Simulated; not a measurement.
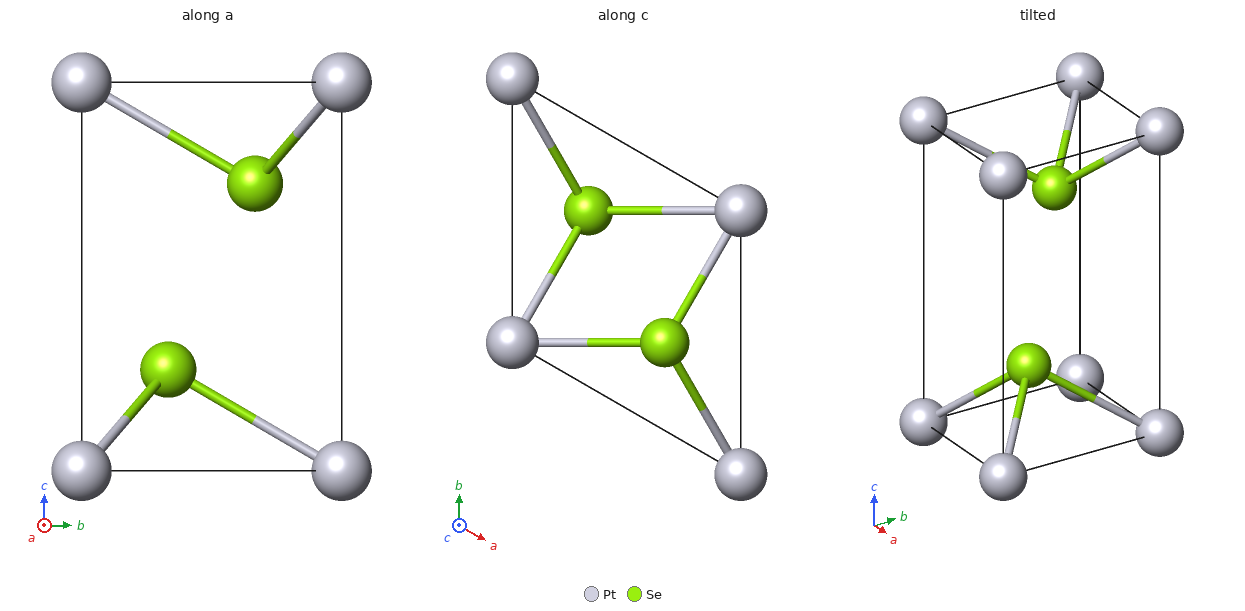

The image is a ball-and-stick drawing of a crystal, viewed along the a axis, along the c axis and slightly off an axis. The parallelepiped is the conventional unit cell.

Formula: PtSe2. The structure has P-3m1 (No. 164) symmetry and a primitive hexagonal lattice. The arrangement is known as cadmium iodide (CdI₂, 1T) type. The cell has 3 atoms, namely 1 Pt, 2 Se. About every Pt there are six Se in a distorted octahedral arrangement. Each Se is bonded to three Pt in a trigonal pyramidal arrangement. The contacts within bonding distance build PtSe2 layers parallel to (001).

Its origin is a structure listed in the Materials Project. The picture shows the end point of a geometry optimisation with DFT, PBEsol, plane waves, PAW.

Cost: the PBEsol relaxation behind this (12 atoms in its input) took 74 s of wall time on one NVIDIA H100 GPU, with 2 threads of AMD EPYC 7R13 (Zen 3). The host was shared with other jobs. The program was a development build.
